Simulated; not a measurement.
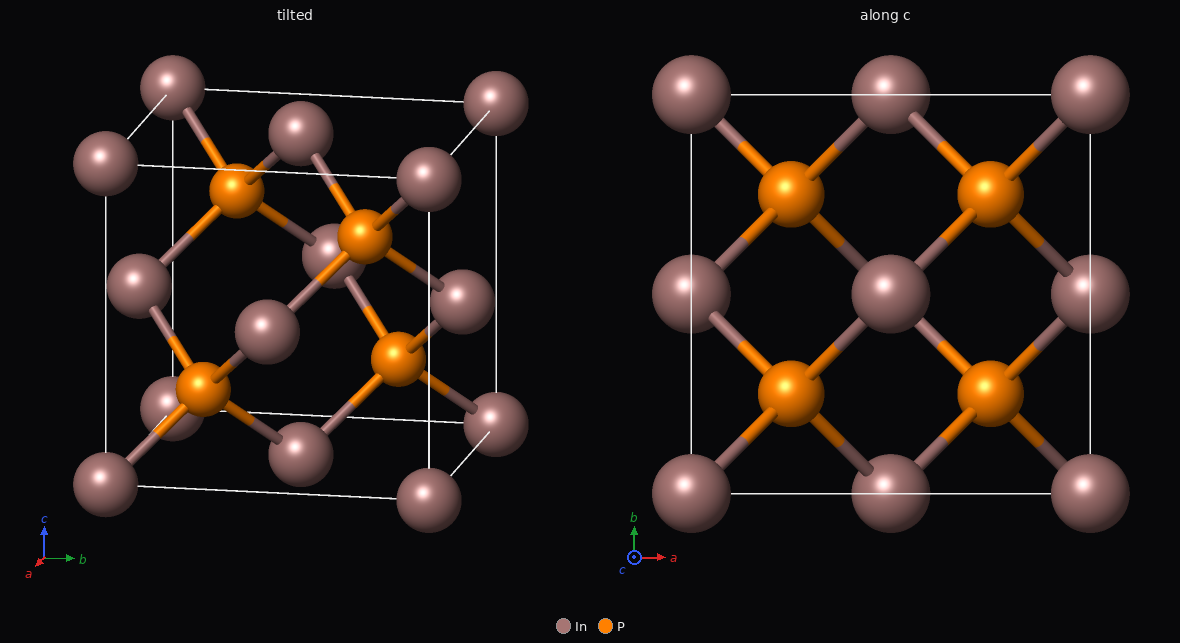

Crystal structure, ball-and-stick style, seen slightly off an axis and along the c axis. One conventional unit cell is outlined, and atoms on its boundary appear in each equivalent place.

Bonding distances used: In–P up to 3.24 Å (cut-off distances).

What ratio of elements does the structure have?

Answer. InP. The cell holds 4 In, 4 P, counting shared atoms by their share.

Lattice type?

Answer. Face-centred cubic.

State the space group and its number.

Answer. F-43m (No. 216), with In on 4a and P on 4d.

What structure family is shown?

Answer. Zinc blende (sphalerite type).

What are the neighbours of P?

Answer. Each P has four In in a tetrahedral arrangement.

How far does the bonding extend?

Answer. The bonds build a three-dimensional framework.

Origin of the cell: a structure listed in the Materials Project. Earlier steps of the study may have refined or changed the cell and positions. It went into a calculation with the program.

Run time: a run of the calculation behind this (4 atoms in its input, 3 SCF iterations) took 14 s of wall time on one thread of Intel Xeon 6975P-C (Granite Rapids), with a peak memory of 0.41 GiB. The host was shared, so the time is rough. The program was a development build.
